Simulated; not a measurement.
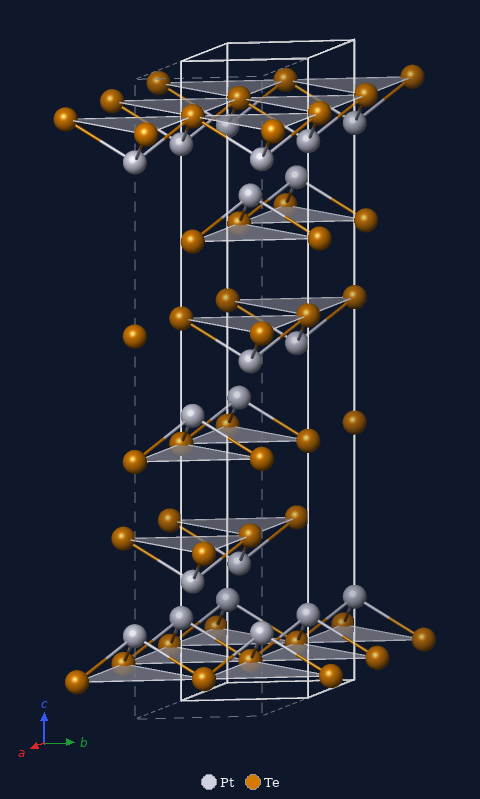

Crystal structure, polyhedral style, seen slightly off an axis. One drawn cell (a repeat of the simulation cell) is drawn solid; the view covers 2×1×1 cells. Some neighbours outside the box are added.

TePt, a = 4.00 Å, b = 3.97 Å, c = 19.98 Å, α = 90.00°, β = 90.00°, γ = 120.25°.

Setup: DFT PBEsol, scalar-relativistic, plane waves, PAW; 420 eV cutoff, k-points about 0.15 Å⁻¹ apart, Gaussian smearing of 0.15 eV, no spin polarisation.

What does the calculation say: metal or gapped?

Answer. No gap: in this calculation bands cross the Fermi level.

State the hydrostatic pressure.

Answer. The computed pressure is -1.7 GPa (stretched: it would shrink). The stress isn't hydrostatic: its largest component is 2.5 GPa in size.

The initial geometry was a structure as deposited in the Crystallography Open Database. The cell was then strained or its atoms displaced on purpose. It was the input of a calculation with the program.

Time and hardware: the PBEsol single point behind this (4 atoms in its input) took 2.3 min of wall time on one thread of Arm Neoverse N1, with a peak memory of 1.2 GiB. The host was shared, so the time is rough. The program was a development build.
